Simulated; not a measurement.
## Single-point calculation, with input and output: InP3 (part 2 of 2)

Continued. System: InP3 (R-3m, 32 atoms in the cell). Method: DFT PBE, scalar-relativistic, plane waves, PAW, no spin polarisation; cutoff 420 eV, 3×3×3 k-mesh, Gaussian smearing of 0.1 eV. The structure derives from an entry of the Crystallography Open Database. It belongs to a series of runs on one base structure; here: the perfect crystal in a cell of 32 atoms.

Output, continued:
```
  k-point 0: bands = ["-6.6190", "-6.6190", "-6.6190", "-6.6110", "-6.6110", "-6.5300", "-6.5300", "-6.5300", "-6.5053", "-6.5053", "-6.4891", "-6.4891", "-6.4891", "-6.4858", "-6.4858", "-6.4858", "-6.4581", "-6.4581", "-6.4581", "-6.4362", "-6.4362", "-6.4362", "-6.4362", "-6.4257", "-6.4257", "-6.4257", "-6.4247", "-6.4153", "-6.4153", "-6.4153", "-6.4114", "-6.4114", "-6.3975", "-6.3975", "-6.3975", "-6.3911", "-6.3911", "-6.3892", "-6.3892", "-6.3892", "-6.1622", "-5.3646", "-5.3646", "-5.3646", "-4.2284", "-4.2284", "-4.2284", "-3.8938", "-3.8938", "-3.8938", "-3.5940", "-3.5940", "-1.8038", "-1.8038", "-1.8038", "-0.7174", "-0.7174", "-0.7174", "-0.4512", "-0.4512", "0.1415", "0.2865", "0.2865", "0.2865", "1.4226", "2.4660", "2.4660", "2.4660", "2.4765", "2.4765", "2.4765", "2.9644", "2.9644", "3.0242", "3.0242", "3.0242", "3.3467", "3.3467", "3.3467", "3.5712", "4.3774", "4.3774", "4.3774", "4.5916", "4.5916", "4.6888", "4.7377", "4.7377", "4.7377", "5.0414", "5.0414", "5.0414", "5.2837", "5.2837", "5.2837", "5.7490", "5.7490", "5.7562", "6.5122", "6.5122", "6.5122", "7.0363", "7.0363", "7.0363", "7.1362", "7.1362", "7.2397", "7.2397", "7.2397", "7.2737", "7.5824", "7.8040", "7.8040", "7.8040", "9.2026", "9.2026", "9.2026", "9.3442", "9.3442", "9.3442", "10.0984", "10.1005", "10.1005", "10.1005", "10.2464", "10.2464", "10.4289", "10.4289", "10.4289", "11.0442", "11.0442", "11.0442", "11.3458", "11.5635", "11.5635", "11.5635", "12.3338", "12.3338", "12.3751", "12.3751", "12.3751", "12.5138", "12.5138", "12.5138"]
  k-point 1: bands = ["-6.6169", "-6.6144", "-6.6144", "-6.6137", "-6.5852", "-6.5268", "-6.5224", "-6.5216", "-6.5216", "-6.5090", "-6.5029", "-6.5029", "-6.4996", "-6.4886", "-6.4886", "-6.4882", "-6.4615", "-6.4534", "-6.4534", "-6.4516", "-6.4360", "-6.4360", "-6.4338", "-6.4337", "-6.4225", "-6.4225", "-6.4208", "-6.4174", "-6.4174", "-6.4142", "-6.4103", "-6.4086", "-6.4013", "-6.3982", "-6.3979", "-6.3979", "-6.3936", "-6.3936", "-6.3905", "-6.3896", "-5.9829", "-5.6022", "-5.3829", "-5.3829", "-4.1894", "-4.1894", "-4.0828", "-3.9069", "-3.9069", "-3.7866", "-3.7685", "-3.6462", "-1.6047", "-1.6047", "-1.5111", "-0.9289", "-0.9289", "-0.8860", "-0.6354", "-0.4952", "0.1834", "0.2145", "0.2145", "0.2266", "1.8589", "2.0725", "2.0725", "2.3474", "2.4949", "2.4949", "2.6780", "2.8928", "3.1116", "3.1846", "3.1846", "3.2227", "3.3274", "3.5400", "3.5400", "3.7966", "3.8982", "4.4343", "4.4734", "4.4734", "4.5639", "4.6714", "4.9337", "5.0015", "5.0015", "5.0113", "5.0375", "5.1394", "5.1394", "5.3508", "5.4955", "5.4955", "5.6030", "6.1197", "6.1796", "6.3414", "6.4441", "6.4441", "6.6099", "6.8369", "6.8369", "7.0820", "7.1087", "7.1087", "7.2505", "7.4267", "7.4267", "7.4699", "7.5457", "8.9081", "9.1602", "9.3749", "9.3749", "9.7548", "9.7548", "9.9878", "10.3546", "10.3546", "10.4971", "10.5442", "10.6388", "10.6552", "10.6552", "10.6819", "10.6849", "10.8420", "10.8420", "10.9967", "11.0300", "11.0300", "11.1950", "11.5804", "11.6463", "11.8181", "11.8181", "11.9303", "12.0450", "12.1868", "12.1868", "12.2936"]
  k-point 2: bands = ["-6.6259", "-6.6259", "-6.5980", "-6.5761", "-6.5720", "-6.5509", "-6.5509", "-6.5169", "-6.5128", "-6.5128", "-6.5091", "-6.5022", "-6.4966", "-6.4954", "-6.4954", "-6.4919", "-6.4761", "-6.4601", "-6.4417", "-6.4417", "-6.4372", "-6.4372", "-6.4332", "-6.4293", "-6.4229", "-6.4175", "-6.4167", "-6.4167", "-6.4150", "-6.4127", "-6.4127", "-6.4103", "-6.3997", "-6.3995", "-6.3995", "-6.3995", "-6.3985", "-6.3936", "-6.3932", "-6.3932", "-5.7432", "-5.6547", "-5.6547", "-5.3545", "-4.1082", "-4.1082", "-4.1024", "-4.0230", "-3.9305", "-3.7632", "-3.7632", "-3.6227", "-1.5415", "-1.2678", "-1.2678", "-1.1493", "-0.9761", "-0.8966", "-0.7371", "-0.7371", "-0.1647", "0.0098", "0.4236", "0.4236", "1.5881", "2.0624", "2.1095", "2.5211", "2.5211", "2.8307", "2.8430", "2.8430", "3.0094", "3.0094", "3.2932", "3.3981", "3.3981", "3.6623", "3.7210", "3.7700", "4.0018", "4.0018", "4.0811", "4.4917", "4.4917", "4.5607", "4.5987", "4.7445", "4.8143", "4.8143", "5.2538", "5.5355", "5.5355", "5.5723", "5.8607", "5.8838", "5.8838", "6.1509", "6.2100", "6.2100", "6.2214", "6.3528", "6.4361", "6.8100", "6.8100", "6.9132", "6.9585", "6.9585", "6.9723", "6.9747", "7.2754", "7.4556", "8.5698", "8.8537", "8.8537", "9.5038", "9.6265", "9.6265", "9.9725", "9.9757", "10.1641", "10.3151", "10.4665", "10.6000", "10.6000", "10.6714", "10.6794", "10.7468", "10.7630", "11.0332", "11.0332", "11.0897", "11.1043", "11.4428", "11.4428", "11.4880", "11.6107", "11.8122", "11.8122", "11.9089", "11.9089", "12.0801", "12.1926", "12.2297"]
  k-point 5: bands = ["-6.6167", "-6.6167", "-6.6142", "-6.5865", "-6.5695", "-6.5564", "-6.5564", "-6.5251", "-6.5251", "-6.5212", "-6.4995", "-6.4971", "-6.4952", "-6.4939", "-6.4939", "-6.4821", "-6.4809", "-6.4477", "-6.4477", "-6.4420", "-6.4367", "-6.4353", "-6.4353", "-6.4300", "-6.4252", "-6.4208", "-6.4135", "-6.4135", "-6.4088", "-6.4085", "-6.4085", "-6.4074", "-6.4035", "-6.4009", "-6.4007", "-6.4007", "-6.3986", "-6.3983", "-6.3953", "-6.3953", "-5.8113", "-5.5891", "-5.5891", "-5.2614", "-4.3643", "-4.3643", "-4.1763", "-4.0275", "-3.9299", "-3.5875", "-3.5875", "-3.5087", "-1.6227", "-1.3525", "-1.0986", "-1.0986", "-0.8364", "-0.8301", "-0.8301", "-0.7199", "-0.2215", "0.3440", "0.3440", "0.3856", "1.1354", "1.3327", "2.2597", "2.6287", "2.6287", "2.7824", "3.0140", "3.0140", "3.2205", "3.2205", "3.3142", "3.3142", "3.3511", "3.4611", "3.7054", "3.7054", "3.9073", "4.1610", "4.2911", "4.2950", "4.2950", "4.4389", "4.7925", "4.7925", "4.9772", "5.1449", "5.2474", "5.2474", "5.3225", "5.3696", "5.7409", "5.7641", "6.1175", "6.1206", "6.1206", "6.3762", "6.3762", "6.5182", "6.6412", "6.6515", "6.6585", "6.6585", "6.9729", "6.9861", "6.9861", "7.6481", "7.6849", "7.8699", "8.4973", "8.6841", "8.6841", "9.4737", "9.5972", "9.6124", "9.7358", "10.0470", "10.1790", "10.2631", "10.2631", "10.3944", "10.5063", "10.5654", "10.5654", "10.7108", "10.8320", "10.8320", "10.9642", "11.0991", "11.0991", "11.1187", "11.1643", "11.2381", "11.4748", "11.5190", "11.5190", "11.6831", "11.7327", "12.0709", "12.1528", "12.2830"]
```

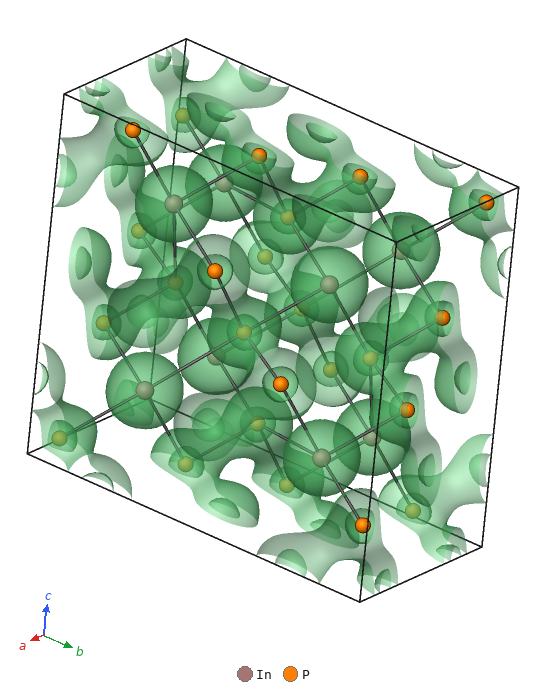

**Figure 1.** Isosurface of the valence electron density at 0.5 e/Å³ (green), seen slightly off an axis. Sticks mark near contacts. The outline is the calculation cell. At this value the density breaks into separate islands; it holds about 55 % of the electrons treated as valence (semicore included). It is pinched off along the In–P (2.68 Å) and In–P (2.94 Å) contacts. On the grid the lowest density along these lines, outside the cores, is 0.76 e/Å³ (P–P, 2.22 Å), 0.36 e/Å³ (In–P, 2.68 Å) and 0.22 e/Å³ (In–P, 2.94 Å). The plotted fields are those of the smooth pseudo-waves, so they aren't physical inside the PAW spheres.

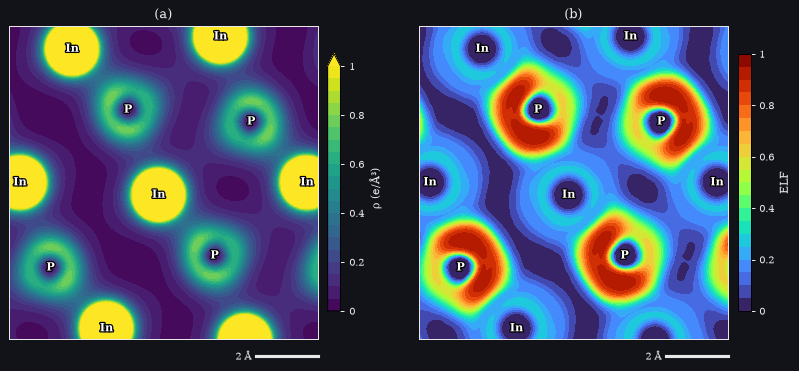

**Figure 2.** (a) valence electron density; (b) electron localisation function on the (011̄) plane of the calculation cell. In–P (2.68 Å): ρ at the midpoint is about 0.36 e/Å³; the ELF is about 0.55 at the midpoint. In–P (2.94 Å): ρ is about 0.23 e/Å³ halfway; the ELF peaks at about 0.90 in the valence shell of P, 0.8 Å from its nucleus, and drops to about 0.20 between the two atoms. Away from the nuclei the density in this plane falls to 0.02 e/Å³ at its lowest.

Results in brief:

| quantity | value |
| --- | --- |
| outcome | converged |
| space group (tolerance 0.01 Å) | R-3m (166) |
| electrons treated | 224 |
| free energy | −62921.8468 eV |
| Fermi energy | 7.780 eV |
| gap on the k-point mesh | none (metallic) |
| pressure | 0.03 GPa |
| largest force (length of the vector) | 0.007 eV/Å |
| wall time | 9.7 s (CPU time 37 s) |
| peak memory | 2.3 GiB |

Hardware used: 4 threads of Intel Xeon 6975P-C (Granite Rapids). The host was shared, and the program was a development build.
